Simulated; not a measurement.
Consider FeO.

Input

```
crystal:
  lattice:
    - [0.0, 2.1554, 2.1554]
    - [2.1554, 0.0, 2.1554]
    - [2.1554, 2.1554, 0.0]
  atoms:
    - { symbol: Fe, position: [0.0, 0.0, 0.0], spin: 3.0 }
    - { symbol: O, position: [0.5, 0.5, 0.5] }
hamiltonian:
  xc: lda
  pseudopotentials: { kind: paw }
magnetization:
  spin_polarized: true
kpoints:
  mp_grid: { grid: [11, 11, 11] }
  band_path:
    path:
      - [[0.0, 0.0, 0.0], [0.5, 0.0, 0.5], [0.5, 0.25, 0.75], [0.375, 0.375, 0.75], [0.0, 0.0, 0.0], [0.5, 0.5, 0.5], [0.625, 0.25, 0.625], [0.5, 0.25, 0.75], [0.5, 0.5, 0.5], [0.375, 0.375, 0.75]]
      - [[0.625, 0.25, 0.625], [0.5, 0.0, 0.5]]
    npoints: 14
scf:
  occupations: { method: fermi_dirac, width: 0.05 }
  n_extra_bands: 6
output:
  forces: true
  stress: true
  eigenvalues: true
  fatbands: true
  write_density: true
  write_potential: true
  elf: true
  volumetric_format: npy
```

Launched as:

```sh
dft run input.yaml --threads 2 --pin off --max-ram 5632MiB --backend cpu --events-out ev --progress --plain --runs-dir out
```

Below, planes, directions and counts refer to the conventional cell (a = 4.31 Å, b = 4.31 Å, c = 4.31 Å, α = 90.00°, β = 90.00°, γ = 90.00°).

Space group Fm-3m; computed pressure about −16 GPa in this cell; spin-polarised.

Level of theory: Kohn-Sham DFT of a periodic cell, LDA, built-in PAW.

Q: What will maps of the valence pseudo-density, electron localisation function and spin density show?

A: Fe–O (2.16 Å): ρ at the midpoint is about 0.41 e/Å³; the ELF peaks at about 0.80 in the valence shell of O, 0.6 Å from its nucleus, and is about 0.15 at the midpoint: no shared electron pair shows on this line.
The largest spin moments sit on Fe: +3.4 μB (×4) in one cell of 8 atoms, with smaller moments on O (up to +0.34 μB): parallel main moments, as they must be, since the calculation's own cell holds one magnetic site. The cell of the calculation (2 atoms) carries 4.0 μB of net spin moment.

Q: Does the calculation give a band gap?

A: It has no gap at the Fermi level in this calculation; for some compounds with open d or f shells that is a failure of the functional, or of the magnetic order tried, and not a property.

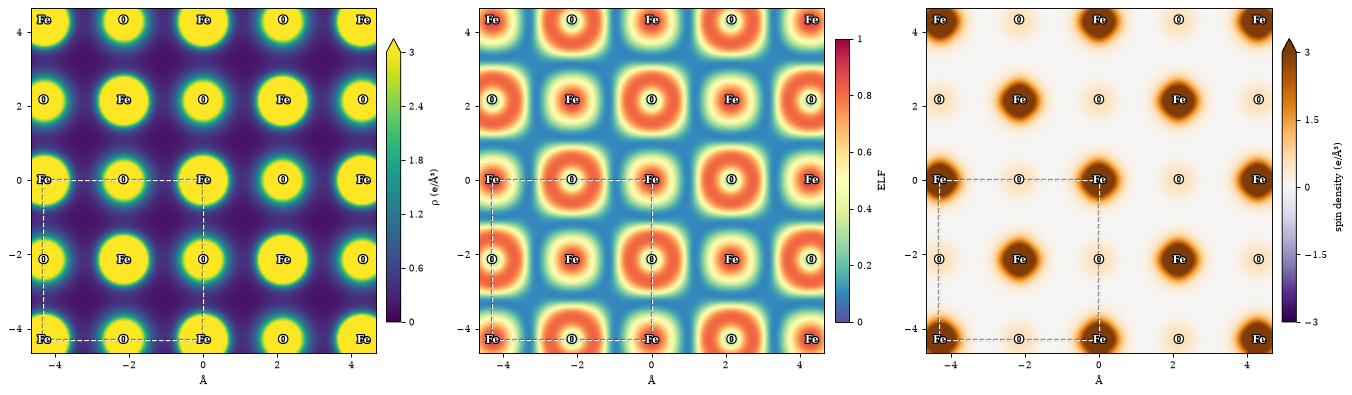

Computed valence pseudo-density, electron localisation function and spin density on the (010) plane of the conventional cell, in this order. 

In a PAW calculation such maps are meaningful between the atoms, not at the nuclei.

Run time: the LDA band structure behind this (2 atoms in its input) took 3.6 s (wall time) on 2 threads of Arm Neoverse V2, with a peak memory of 0.29 GiB. The host was shared, and the program was a development build.
